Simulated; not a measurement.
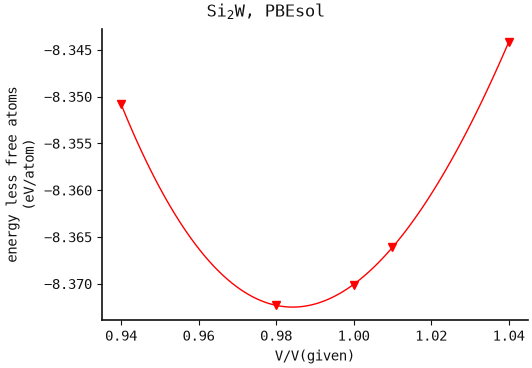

The figure shows the energy less free atoms against V/V(given) for Si₂W, space group I4/mmm (No. 139).

Structure:
```yaml
crystal:
  lattice:
    - [-1.60600, 1.60600, 3.94000]
    - [1.60600, -1.60600, 3.94000]
    - [1.60600, 1.60600, -3.94000]
  atoms:
    - { symbol: Si, position: [0.33300, 0.33300, 0.00000] }
    - { symbol: Si, position: [0.66700, 0.66700, 0.00000] }
    - { symbol: W, position: [0.00000, 0.00000, 0.00000] }
```

How it was computed, with an electronic-structure code: periodic Kohn-Sham DFT of a crystal at fixed atoms, scaled to the stated factor times the given cell; pressure positive in compression, energy less spherical unpolarised free atoms. Level: PBEsol.

- method: all-electron LAPW
- relativity: scalar
- k mesh: 18×18×18
- occupations: Fermi–Dirac
- smearing width: 0.03 eV
- basis error target: 0.5 (meV/atom)
- nucleus: Gaussian

V(given) is 13.55 Å³/atom.

From this curve and the settings, what does the calculation give for the pressure at the same points?

The pressure falls from 12.0 GPa at V/V(given) 0.94 to −11.4 GPa at 1.04, and changes sign near 0.98.

| V/V(given) | pressure (GPa) |
| --- | --- |
| 0.94 | 12.0 |
| 0.98 | 1.1 |
| 1.00 | −3.6 |
| 1.01 | −5.7 |
| 1.04 | −11.4 |

Note: no spin-orbit coupling on heavy atoms; the atomic fractions, and in a volume scan the shape, are frozen while scaling, which makes layered, chain and framework solids too stiff.

Timing: 5 timed runs behind this (inputs of 3 atoms) took 3 to 3.7 min of wall time each (median 3 min), on one thread of Intel Xeon Platinum 8259CL (Skylake/Cascade Lake). Launch command: `dft run input.yaml --threads 1 --pin off --max-ram 4096MiB --backend cpu --events-out ev --progress --plain --runs-dir out`. The hosts were shared, so the times are rough. The program was a development build.
